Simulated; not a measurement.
AgO: several calculations on one system

### Relaxation

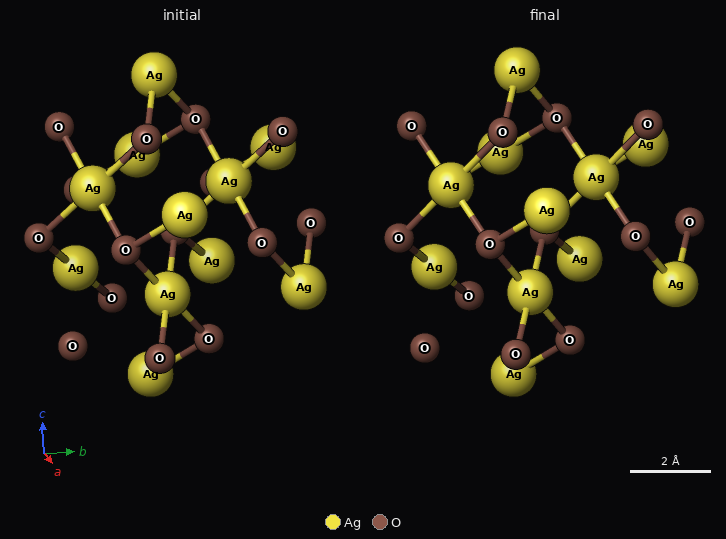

The structure of crystalline AgO (built on the AgO-type type) before (left) and after (right) a relaxation, at one scale.

Style: ball-and-stick. Shown: the atoms within 4.2 Å of the atom that moves most (axes of the cell of the calculation), slightly off an axis.

These are results of an electronic-structure code, DFT PBE, scalar-relativistic, plane waves, PAW, not measurements.

Input file:
```yaml
crystal:
  lattice:
    - [5.8850326189, 0.0, 0.0]
    - [0.0, 3.4976321683, 0.0]
    - [-1.6617071427, 0.0, 5.2702518618]
  atoms:
    - { symbol: Ag, position: [0.0, 0.0, 0.0] }
    - { symbol: Ag, position: [0.0, 0.5, 0.5] }
    - { symbol: Ag, position: [0.5, 0.0, 0.5] }
    - { symbol: Ag, position: [0.5, 0.5, 0.0] }
    - { symbol: O, position: [0.295, 0.35, 0.23] }
    - { symbol: O, position: [0.705, 0.85, 0.27] }
    - { symbol: O, position: [0.705, 0.65, 0.77] }
    - { symbol: O, position: [0.295, 0.15, 0.73] }
basis:
  ecutwfc: 420
  ecutrho_ratio: 4
kpoints:
  mp_grid: { grid: [4, 6, 4] }
hamiltonian:
  xc: pbe
scf:
  occupations: { method: gaussian, width: 0.05 }
output:
  forces: true
  stress: true
  eigenvalues: true
relax:
  f_tol: 0.01
  max_steps: 60
  cell: { stress_tol: 0.04 }
```

Run as
```bash
dft run input.yaml --threads 8 --pin off --max-ram 12288MiB --backend cpu --events-out ev --progress --plain --runs-dir out
```

Question: What changed between the two?

Answer: The energy falls by 17.3 meV per atom in 12 accepted moves (16 points after the start). The largest force component left free by the constraints goes from 0.39 to 0.00037 eV/Å. The pressure goes from 2.40 to 0.02 GPa. At 4 points the geometry stayed and the basis and grid were re-selected for the new cell (energy shift of 3.0 meV per atom at most each time). The largest moves relative to the cell, 0.14 Å, are those of O5, O6, O7 and O8. O8 goes along [0 3 −1]. Ag stays in place. Cell: a 5.885 → 5.751 Å (−2.3 %), b 3.498 → 3.730 Å (+6.6 %), c 5.526 → 5.593 Å (+1.2 %), β 107.5° → 106.8°. Volume +5.9 %. Among the contacts that change: Ag1–O5 2.191 → 2.127 Å, Ag3–O5 2.024 → 2.050 Å, Ag3–O6 2.066 → 2.056 Å. Bond angles that change, for instance: Ag3–O5–Ag4 106.2° → 109.9°, Ag1–O5–Ag4 107.0° → 110.0°. The space group stays P2_1/c (No. 14).

### Dynamics

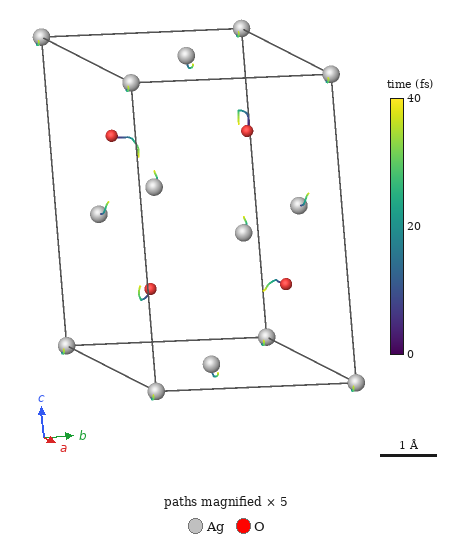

A Born-Oppenheimer molecular dynamics run of an 8-atom cell of AgO (built on the AgO-type type), 40 fs long. Lines trace each atom's path, coloured by time; spheres stand at the starting positions. The excursions are magnified 5 times. Seen slightly off an axis in the simulation cell.

Theory: DFT PBE, scalar-relativistic, plane waves, PAW. Run with plane-wave cutoff 420 eV; k-point mesh 3 × 4 × 3; Gaussian smearing 0.05 eV; Langevin thermostat (NVT); set temperature 300 K; time step 2 fs.

Input
```yaml
crystal:
  lattice:
    - [5.7506682418, 0.0, 0.0038785594]
    - [0.0, 3.7295111579, 0.0]
    - [-1.6202944189, 0.0, 5.3533525476]
  atoms:
    - { symbol: Ag, position: [1.0, 0.0, 1.0] }
    - { symbol: Ag, position: [0.0, 0.5, 0.5] }
    - { symbol: Ag, position: [0.5, 0.0, 0.5] }
    - { symbol: Ag, position: [0.5, 0.5, 1.0] }
    - { symbol: O, position: [0.2928194462, 0.3156690008, 0.2184263228] }
    - { symbol: O, position: [0.7071805538, 0.8156690008, 0.2815736772] }
    - { symbol: O, position: [0.7071805538, 0.6843309992, 0.7815736772] }
    - { symbol: O, position: [0.2928194462, 0.1843309992, 0.7184263228] }
basis:
  ecutwfc: 420
  ecutrho_ratio: 4
kpoints:
  mp_grid: { grid: [3, 4, 3] }
hamiltonian:
  xc: pbe
scf:
  occupations: { method: gaussian, width: 0.05 }
output:
  forces: true
  stress: true
  eigenvalues: true
md:
  timestep: 2.0
  n_steps: 20
  ensemble: nvt_langevin
  temperature: 300
  initial_velocities: maxwell_boltzmann
  seed: 37051
```

Command:
```bash
dft run input.yaml --threads 8 --pin off --max-ram 12288MiB --backend cpu --events-out ev --progress --plain --runs-dir out
```

> What do the traces tell about the motion?

Root-mean-square distances from the starting positions over the second half, with the common drift of all atoms taken out: O 0.08 Å, Ag 0.06 Å. The run lasts only 40 fs, too short to tell vibration from diffusion.

### Energy conservation

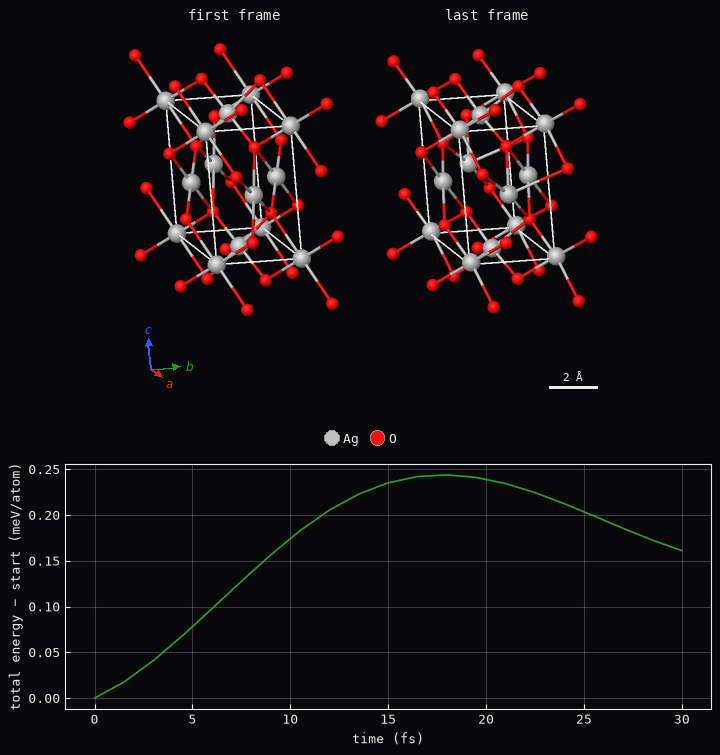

A Born-Oppenheimer molecular dynamics run of an 8-atom cell of AgO (built on the AgO-type type), 30 fs long. The picture is a ball-and-stick view of the simulation cell, seen slightly off an axis. Bonds to atoms that aren't drawn are left out.

Level of theory: DFT PBE, scalar-relativistic, plane waves, PAW. Run with plane-wave cutoff 420 eV; k-point mesh 3 × 4 × 3; Gaussian smearing 0.05 eV; constant energy (NVE); velocities drawn for 1200 K; time step 1.5 fs.

**Check the integration.**

The total energy stays between 0 and 0.24 meV per atom of its start. A straight-line fit has a slope that amounts to +0.18 meV per atom over 30 fs (0.2 % of the mean kinetic energy), and the ripple about it is 0.2 % of the kinetic energy's fluctuation. With a drift under 2 % and a ripple under 7 %, the integration is accurate. The mean temperature in the second half is 525 K (standard deviation 50 K). The first frame carries almost no forces, so kinetic energy first flows into potential energy: the temperature drops from 1200 to 485 K within 24 fs, and without a thermostat its mean stays below the start. The potential energy still changes at the end, so equilibrium isn't shown. The potential energy in the second half lies on average 76.6 meV per atom above the first frame. The mean pressure there is −1.0 GPa.

Limits of the set-up: the k-point mesh may be coarse for a cell with partly filled bands.

The run took about 7 core-minutes on a shared host.
